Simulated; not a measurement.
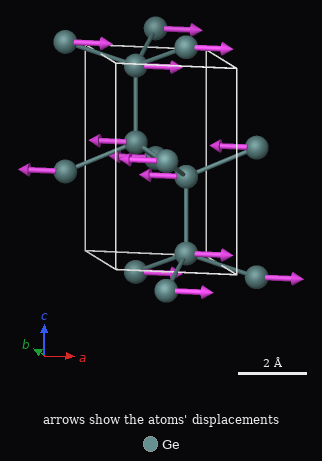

The lowest optical mode of solid Ge relaxed at 22 GPa, space group P6₃/mmc (No. 194), at the zone centre. The pink arrows are the displacements of the atoms (eigenvector over the root of the mass), of arbitrary overall length and sign. Style: ball-and-stick. Shown: the cell of the calculation, slightly off an axis.

Computed with an electronic-structure code, DFT LDA, scalar-relativistic, plane waves, PAW. Settings: plane-wave cutoff 420 eV; k-point mesh 12 × 12 × 8; occupations fermi dirac; smearing width 0.15 eV; target pressure 22 GPa; no spin polarisation.

The frequencies depend somewhat on the k-mesh and the smearing.

Question: Is the structure stable against all modes at this point?

Answer: No. This is the E₂u mode (doubly degenerate; one member of the set is drawn) at 2.5i meV, the lowest optical level, silent by symmetry (neither infrared- nor Raman-active). All motion is along a; atoms of one kind move against one another, with no net shift of their sublattice. The frequency is imaginary, so the structure is unstable against this distortion. Freezing in the drawn pattern lowers the space group from P6₃/mmc to C222₁ (No. 20).

Time and hardware: the LDA phonon run behind this took 2 min of wall time on one thread of AMD EPYC 9R45 (Zen 5), with a peak memory of 2.2 GiB. The command was `dft run input.yaml --threads 1 --pin off --max-ram 3072MiB --backend cpu --events-out ev --progress --plain --runs-dir out`. The host was shared with other jobs. The program was a development build.
